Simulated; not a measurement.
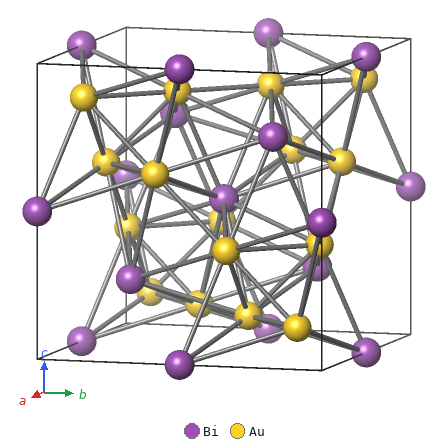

System: BiAu₂, space group Fd-3m (No. 227). The picture shows the conventional cell.

Structure:
```
CELL_PARAMETERS angstrom
0.00000 3.97100 3.97100
3.97100 0.00000 3.97100
3.97100 3.97100 0.00000
ATOMIC_POSITIONS crystal
Bi 0.00000 0.00000 0.00000
Bi 0.25000 0.25000 0.25000
Au 0.62500 0.62500 0.62500
Au 0.12500 0.62500 0.62500
Au 0.62500 0.62500 0.12500
Au 0.62500 0.12500 0.62500
```

How it was computed, with an electronic-structure code: volume and cell lengths of one structure relaxed by several density functionals; plane waves with PAW datasets, Γ-centred k mesh. All runs: no spin polarisation.

- occupations: Gaussian
- smearing width: 0.1 eV

The space group named is that of the starting cell.

Predict the volume by functional. The cases: PBE; LDA; PBE+D3(BJ).

LDA gives 20.37 Å³/atom, PBE+D3(BJ) 21.12 Å³/atom and PBE 22.02 Å³/atom.

```tsv
functional	volume (Å³/atom)
PBE	22.02
LDA	20.37
PBE+D3(BJ)	21.12
```

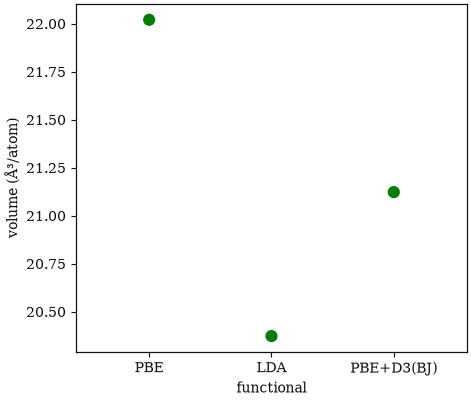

Timing: 3 of the runs behind this (inputs of 6 atoms) took 38 to 88 s of wall time each, on 1 to 2 threads of Arm Neoverse V1 or Arm Neoverse V2. The hosts were shared, and the program was a development build.
